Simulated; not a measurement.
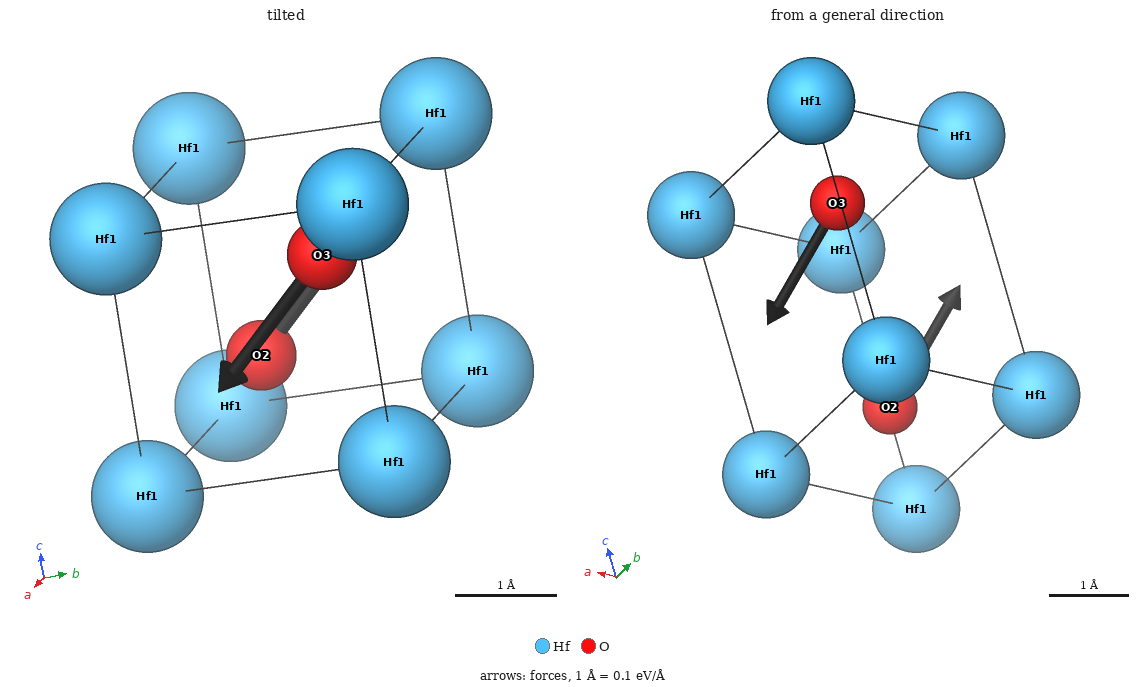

Spheres-only representation of a periodic structure, projected slightly off an axis and from a general direction. The lines enclose the simulation cell; boundary atoms appear with their images. The arrows are the computed forces on the atoms.

System: HfO2. Theory: DFT r2SCAN, scalar-relativistic, plane waves, PAW. Numerical settings: wavefunction cutoff 500 eV, k-mesh 8×8×8, Gaussian smearing of 0.05 eV, no spin polarisation.

Do the forces show a relaxed structure?

Answer. No. The atoms still feel forces of up to about 0.15 eV/Å, above a usual threshold of 0.01 to 0.03 eV/Å.

Where does the largest force act?

Answer. O2 and O3, about 0.15 eV/Å.

Source of the structure: a structure as deposited in the Crystallography Open Database. The cell was then strained or its atoms displaced on purpose. The program was used for an electronic-structure calculation on it.

The r2SCAN single point behind this (3 atoms in its input) took 13 s of wall time on one thread of Intel Xeon Platinum 8259CL (Skylake/Cascade Lake), with a peak memory of 0.51 GiB. The host was shared, and the program was a development build.
